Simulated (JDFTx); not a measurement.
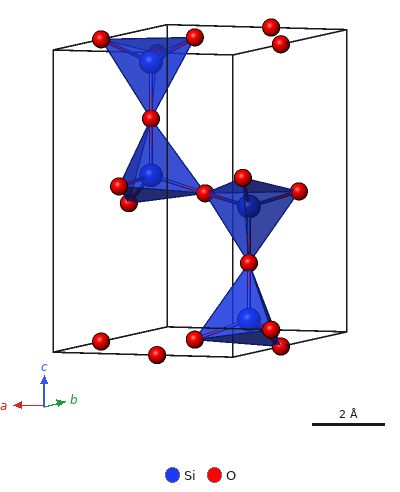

Figure 1. The structure as given in the input (polyhedral view of the cell of the calculation, seen at an oblique angle; polyhedra are completed across the faces of the cell).

# Single-point calculation, with input and output: SiO₂

SiO₂ (P6₃22, 12 atoms in the cell), computed with Kohn-Sham DFT of a periodic cell, PBE, PseudoDojo-SR-PBE-0.5-standard, no spin polarisation (JDFTx 1.7.0 (patched build)).

The structure derives from a Materials Project entry.

**The program's output**
```
*************** JDFTx 1.7.0 (patched build) ***************

Input parsed successfully to the following command list (including defaults):
[... the input with its defaults ...]

---------- Setting up symmetries ----------

Found 24 point-group symmetries of the bravais lattice
Found 12 space-group symmetries with basis
Applied RMS atom displacement 3.91068e-10 bohrs to make symmetries exact.

---------- Initializing the Grid ----------
R =
[      9.57916     -4.78958            0  ]
[            0       8.2958            0  ]
[            0            0      16.1732  ]
unit cell volume = 1285.23
G =
[   0.655922   0.378697         -0  ]
[          0   0.757394          0  ]
[          0         -0   0.388494  ]
Minimum fftbox size, Smin = [  80  80  136  ]
Chosen fftbox size, S = [  80  80  140  ]

---------- Initializing tighter grid for wavefunction operations ----------
R =
[      9.57916     -4.78958            0  ]
[            0       8.2958            0  ]
[            0            0      16.1732  ]
unit cell volume = 1285.23
G =
[   0.655922   0.378697         -0  ]
[          0   0.757394          0  ]
[          0         -0   0.388494  ]
Minimum fftbox size, Smin = [  56  56  96  ]
Chosen fftbox size, S = [  56  56  96  ]

---------- Exchange Correlation functional ----------
Initalized PBE GGA exchange.
Initalized PBE GGA correlation.

---------- Setting up pseudopotentials ----------
Width of ionic core gaussian charges (only for fluid interactions / plotting) set to 0

Reading pseudopotential file 'pseudo/Si.upf':
  'Si' pseudopotential, 'PBE' functional
  Generated using ONCVPSP code by D. R. Hamann
  4 valence electrons, 2 orbitals, 6 projectors, 1001 radial grid points, with lMax = 2
    3S    l: 0   occupation:  2.0   eigenvalue: -0.397365
    3P    l: 1   occupation:  2.0   eigenvalue: -0.149981
  Core radius for overlap checks: 1.86 bohrs.

Reading pseudopotential file 'pseudo/O.upf':
  'O' pseudopotential, 'PBE' functional
  Generated using ONCVPSP code by D. R. Hamann
  6 valence electrons, 2 orbitals, 5 projectors, 936 radial grid points, with lMax = 2
    2S    l: 0   occupation:  2.0   eigenvalue: -0.880572
    2P    l: 1   occupation:  4.0   eigenvalue: -0.331869
  Core radius for overlap checks: 1.39 bohrs.

Initialized 2 species with 12 total atoms.

Folded 1 k-points by 6x6x3 to 108 k-points.

---------- Setting up k-points, bands, fillings ----------
Adding inversion symmetry to k-mesh for non-inversion-symmetric unit cell.
Reduced to 14 k-points under symmetry.
Computing the number of bands and number of electrons
Calculating initial fillings.
nElectrons:  64.000000   nBands: 41   nStates: 14

----- Setting up reduced wavefunction bases (one per k-point) -----
average nbasis = 16709.583 , ideal nbasis = 16708.962

---------- Setting up ewald sum ----------
Optimum gaussian width for ewald sums = 2.866644 bohr.
Real space sum over 847 unit cells with max indices [  5  5  3  ]
Reciprocal space sum over 4725 terms with max indices [  7  7  10  ]

---------- Allocating electronic variables ----------
Initializing wave functions:  linear combination of atomic orbitals
Si pseudo-atom occupations:   s ( 2 )  p ( 2 )
O pseudo-atom occupations:   s ( 2 )  p ( 4 )
	FillingsUpdate:  mu: +0.299608360  nElectrons: 64.000000
LCAOMinimize: Iter:   0  F: -142.7390517657408395  |grad|_K:  8.196e-03  alpha:  1.000e+00
	FillingsUpdate:  mu: +0.218797587  nElectrons: 64.000000
LCAOMinimize: Iter:   1  F: -143.4127874249595038  |grad|_K:  2.806e-04  alpha:  5.385e-01  linmin: -4.331e-01  cgtest:  6.987e-01
LCAOMinimize: Encountered beta<0, resetting CG.
[... 7 lines of inner loops ...]
LCAOMinimize: Iter:   5  F: -143.4136440397842307  |grad|_K:  1.146e-06  alpha:  7.257e-01  linmin: -1.619e-05  cgtest:  3.159e-04
	FillingsUpdate:  mu: +0.217256000  nElectrons: 64.000000
LCAOMinimize: Iter:   6  F: -143.4136440509628017  |grad|_K:  2.208e-07  alpha:  5.062e-01  linmin:  8.164e-05  cgtest:  3.058e-05
LCAOMinimize: Converged (|Delta F|<1.000000e-06 for 2 iters).

-------- Electronic minimization -----------
Will mix electronic density at each iteration.
	FillingsUpdate:  mu: +0.217256000  nElectrons: 64.000000
	FillingsUpdate:  mu: +0.100000000  nElectrons: 64.000000
SCF: Cycle:  0   F: -144.398695229665776   dF: -9.851e-01   |Residual|: 5.970e-01   |deigs|: 4.511e-02
	FillingsUpdate:  mu: +0.100000000  nElectrons: 64.000000
SCF: Cycle:  1   F: -144.568254435875872   dF: -1.696e-01   |Residual|: 2.127e-01   |deigs|: 2.603e-02
	FillingsUpdate:  mu: +0.100000000  nElectrons: 64.000000
SCF: Cycle:  2   F: -144.585175426250373   dF: -1.692e-02   |Residual|: 7.383e-02   |deigs|: 6.936e-03
	FillingsUpdate:  mu: +0.100000000  nElectrons: 64.000000
SCF: Cycle:  3   F: -144.589591129787948   dF: -4.416e-03   |Residual|: 2.951e-02   |deigs|: 1.414e-02
	FillingsUpdate:  mu: +0.100000000  nElectrons: 64.000000
SCF: Cycle:  4   F: -144.590115271052213   dF: -5.241e-04   |Residual|: 1.190e-02   |deigs|: 1.575e-03
	FillingsUpdate:  mu: +0.100000000  nElectrons: 64.000000
SCF: Cycle:  5   F: -144.590190704095676   dF: -7.543e-05   |Residual|: 5.753e-03   |deigs|: 1.383e-03
	FillingsUpdate:  mu: +0.100000000  nElectrons: 64.000000
SCF: Cycle:  6   F: -144.590225288868083   dF: -3.458e-05   |Residual|: 3.496e-03   |deigs|: 1.373e-03
	FillingsUpdate:  mu: +0.100000000  nElectrons: 64.000000
SCF: Cycle:  7   F: -144.590232827755358   dF: -7.539e-06   |Residual|: 1.137e-03   |deigs|: 3.917e-04
	FillingsUpdate:  mu: +0.100000000  nElectrons: 64.000000
SCF: Cycle:  8   F: -144.590234359742993   dF: -1.532e-06   |Residual|: 6.421e-04   |deigs|: 1.181e-04
	FillingsUpdate:  mu: +0.100000000  nElectrons: 64.000000
SCF: Cycle:  9   F: -144.590234976963956   dF: -6.172e-07   |Residual|: 1.869e-04   |deigs|: 1.006e-04
	FillingsUpdate:  mu: +0.100000000  nElectrons: 64.000000
SCF: Cycle: 10   F: -144.590235197866605   dF: -2.209e-07   |Residual|: 6.070e-05   |deigs|: 3.919e-05
	FillingsUpdate:  mu: +0.100000000  nElectrons: 64.000000
SCF: Cycle: 11   F: -144.590235295297418   dF: -9.743e-08   |Residual|: 7.417e-05   |deigs|: 2.700e-05
	FillingsUpdate:  mu: +0.100000000  nElectrons: 64.000000
SCF: Cycle: 12   F: -144.590235340582410   dF: -4.528e-08   |Residual|: 3.010e-05   |deigs|: 1.835e-05
	FillingsUpdate:  mu: +0.100000000  nElectrons: 64.000000
SCF: Cycle: 13   F: -144.590235354722779   dF: -1.414e-08   |Residual|: 3.517e-05   |deigs|: 1.328e-05
	FillingsUpdate:  mu: +0.100000000  nElectrons: 64.000000
SCF: Cycle: 14   F: -144.590235364478019   dF: -9.755e-09   |Residual|: 9.822e-06   |deigs|: 3.008e-05
	FillingsUpdate:  mu: +0.100000000  nElectrons: 64.000000
SCF: Cycle: 15   F: -144.590235366695197   dF: -2.217e-09   |Residual|: 1.219e-05   |deigs|: 1.281e-05
	FillingsUpdate:  mu: +0.100000000  nElectrons: 64.000000
SCF: Cycle: 16   F: -144.590235368196829   dF: -1.502e-09   |Residual|: 1.038e-05   |deigs|: 1.806e-05
	FillingsUpdate:  mu: +0.100000000  nElectrons: 64.000000
SCF: Cycle: 17   F: -144.590235368488294   dF: -2.915e-10   |Residual|: 9.372e-06   |deigs|: 1.135e-05
	FillingsUpdate:  mu: +0.100000000  nElectrons: 64.000000
SCF: Cycle: 18   F: -144.590235368620768   dF: -1.325e-10   |Residual|: 1.165e-05   |deigs|: 4.892e-05
SCF: Converged (|Delta E|<1.000000e-09 for 2 iters).

Setting wave functions to eigenvectors of Hamiltonian
Converging empty states (this may take a while):
EmptyStates: None of the convergence criteria satisfied.
|deigs|: 2.653e-04

# Stress tensor in Cartesian coordinates [Eh/a0^3]:
[ -0.000123596            0            0  ]
[            0 -0.000123596            0  ]
[            0            0 -0.000124398  ]

# Ionic positions in lattice coordinates:
ion Si   0.333333333333333   0.666666666666667   0.437125800000000 1
ion Si   0.333333333333333   0.666666666666667   0.062874200000000 1
ion Si   0.666666666666667   0.333333333333333   0.562874200000000 1
ion Si   0.666666666666667   0.333333333333333   0.937125800000000 1
ion O   0.421258745000000   0.000000000000000   0.000000000000000 1
ion O   0.333333333333333   0.666666666666667   0.250000000000000 1
ion O   0.666666666666667   0.333333333333333   0.750000000000000 1
ion O  -0.000000000000000   0.578741255000000   0.500000000000000 1
ion O   0.578741255000000   0.578741255000000   0.000000000000000 1
ion O   0.578741255000000  -0.000000000000000   0.500000000000000 1
ion O   0.421258745000000   0.421258745000000   0.500000000000000 1
ion O  -0.000000000000000   0.421258745000000   0.000000000000000 1

# Forces in Cartesian coordinates:
force Si   0.000000000000000   0.000000000000000   0.000527462039972 1
force Si  -0.000000000000000  -0.000000000000000  -0.000527462039972 1
force Si  -0.000000000000000  -0.000000000000000  -0.000527462039972 1
force Si  -0.000000000000000  -0.000000000000000   0.000527462039972 1
force O  -0.004266726520001   0.000000000000052   0.000000000000000 1
force O   0.000000000000000  -0.000000000000000  -0.000000000000000 1
force O  -0.000000000000000  -0.000000000000000   0.000000000000000 1
force O  -0.002133363260001   0.003695093557349  -0.000000000000000 1
force O   0.002133363260001   0.003695093557299  -0.000000000000000 1
force O   0.004266726520001  -0.000000000000052  -0.000000000000000 1
force O  -0.002133363260000  -0.003695093557299  -0.000000000000000 1
force O   0.002133363260001  -0.003695093557351  -0.000000000000000 1

# Energy components:
   Eewald =      -71.0931591097796201
       EH =       68.2489736199051578
     Eloc =     -184.6596074210608265
      Enl =      -19.9840457016007100
      Exc =      -40.4916671578739908
 Exc_core =        5.2240587868876815
       KE =       98.1652116149015086
-------------------------------------
     Etot =     -144.5902353686207675

IonicMinimize: Iter:   0  F: -144.590235368620768  |grad|_K:  1.751e-03
IonicMinimize: None of the convergence criteria satisfied after 0 iterations.

#--- Lowdin population analysis ---
# oxidation-state Si +1.871 +1.871 +1.871 +1.871
# oxidation-state O -0.835 -0.837 -0.837 -0.835 -0.835 -0.835 -0.835 -0.835

Dumping 'run.eigStats' ...
	eMin: -0.689520 at state 0 ( [ +0.000000 +0.000000 +0.000000 ] spin 0 )
	HOMO: +0.021425 at state 6 ( [ +0.000000 +0.500000 +0.000000 ] spin 0 )
	mu  : +0.100000
	LUMO: +0.229024 at state 0 ( [ +0.000000 +0.000000 +0.000000 ] spin 0 )
	eMax: +0.412121 at state 7 ( [ +0.000000 +0.500000 +0.333333 ] spin 0 )
	HOMO-LUMO gap: +0.207599
	Optical gap  : +0.208176 at state 0 ( [ +0.000000 +0.000000 +0.000000 ] spin 0 )
WARNING: the last solve of the electrons (or of bands or displaced states from it) ended unconverged.
Done!
```

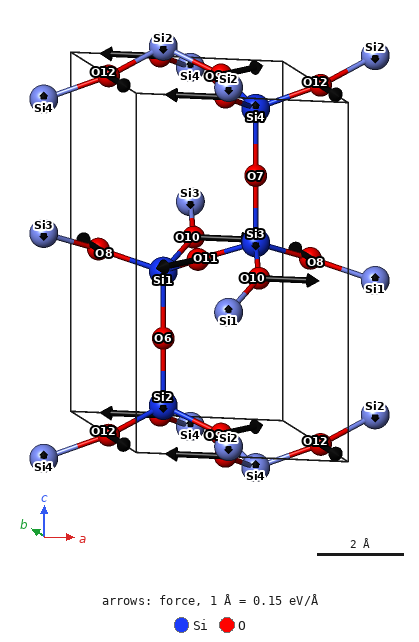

Figure 2. Forces on the atoms as black arrows (ball-and-stick view of the cell of the calculation, seen slightly off an axis; neighbours outside the cell are drawn fainter; atoms are numbered from 1 in the order of the input). The largest act on O5, O8, O9, O10, O11, O12 (0.22 eV/Å). The geometry is not a stationary point of this energy.

The run was set up as follows.

**The input**
```
lattice \
    9.5791613548    -4.7895806773     0.0000000000 \
    0.0000000000     8.2957970802     0.0000000000 \
    0.0000000000     0.0000000000    16.1731993813
coords-type Lattice
ion Si     0.3333333333     0.6666666667     0.4371258000 1
ion Si     0.3333333333     0.6666666667     0.0628742000 1
ion Si     0.6666666667     0.3333333333     0.5628742000 1
ion Si     0.6666666667     0.3333333333     0.9371258000 1
ion O      0.4212587450     0.0000000000     0.0000000000 1
ion O      0.3333333333     0.6666666667     0.2500000000 1
ion O      0.6666666667     0.3333333333     0.7500000000 1
ion O      0.0000000000     0.5787412550     0.5000000000 1
ion O      0.5787412550     0.5787412550     0.0000000000 1
ion O      0.5787412550     0.0000000000     0.5000000000 1
ion O      0.4212587450     0.4212587450     0.5000000000 1
ion O      0.0000000000     0.4212587450     0.0000000000 1

ion-species pseudo/Si.upf
ion-species pseudo/O.upf
elec-cutoff 42 336
elec-ex-corr gga-PBE
kpoint-folding 6 6 3
elec-smearing Fermi 0.0018374661
elec-n-bands 41
electronic-SCF nIterations 100 energyDiffThreshold 1e-09
electronic-minimize nIterations 30 energyDiffThreshold 1e-7
converge-empty-states yes
forces-output-coords Cartesian

dump-name run.$VAR
dump End Ecomponents EigStats BandEigs Kpoints Forces Stress
```

Run as:
```bash
jdftx -c 1 -i SiO2.in -o SiO2.out
```

**Key numbers**

- outcome: converged
- space group (tolerance 0.01 Å): P6₃22 (182)
- electrons treated: 64
- free energy: −3934.5007 eV
- gap on the k-point mesh: 5.65 eV
- pressure: 3.64 GPa
- largest force (length of the vector): 0.219 eV/Å
- hardware: 1 thread of Arm Neoverse V1, 24 GiB of memory available, shared host
- wall time: 14 min
- peak memory: 0.96 GiB

**Notes**

Notes on the run: WARNING: the last solve of the electrons (or of bands or displaced states from it) ended unconverged.
